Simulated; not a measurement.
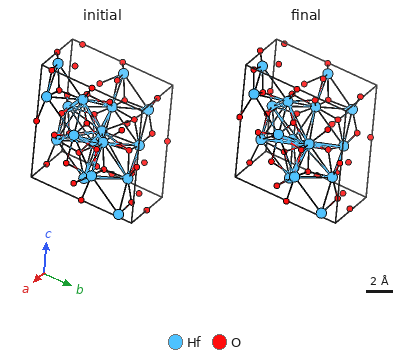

The structure of a defect cell of composition Hf17O31 before (left) and after (right) a relaxation, at one scale.

The picture is a ball-and-stick view of the cell of the calculation (origin shifted), seen slightly off an axis.

Case: Hf on a O site (a), charge +0, atoms relaxed at the host's cell.

Theory: DFT PBE, scalar-relativistic, plane waves, PAW. (plane-wave cutoff 420 eV; k-point mesh 2 × 2 × 2; occupations gaussian; smearing width 0.01 eV; mesh shifted by (0.5, 0.5, 0.5); no spin polarisation; atoms relaxed in a fixed cell; force threshold 0.025 eV/Å; at most 45 steps)

Q: What changed between the two?

A: The run was cut off at its time limit before the relaxation converged, so the last structure is only a point on the way. The largest move is that of a Hf atom, 1.19 Å roughly along [−1 0 −3]. By element the largest moves are Hf 1.19 Å, O 0.57 Å. The lattice vectors keep their values. Among the contacts that change: Hf–Hf 5.709 → 4.204 Å, Hf–Hf 4.041 → 2.939 Å, Hf–Hf 2.157 → 3.243 Å, Hf–O 3.258 → 2.225 Å. New near contacts form, among them: Hf–O (3.00 → 2.22 Å), Hf–O (3.26 → 2.23 Å). Near contacts open, among them: Hf–O (2.14 → 3.08 Å). Bond angles that change, for instance: Hf–O–Hf 126.1° → 157.6°, Hf–O–Hf 128.3° → 156.1°, Hf–O–Hf 111.1° → 83.9°. After 27 accepted moves (29 points after the start) the energy has fallen by 9.811 eV per cell of the calculation. The largest force component goes from 8.9 to 0.087 eV/Å. The line search rejected the trial steps at points 11, 25 of the run, counted from 0. The run took 30 min on 4 threads of Arm Neoverse V2 (shared host), peak memory 3.9 GiB.
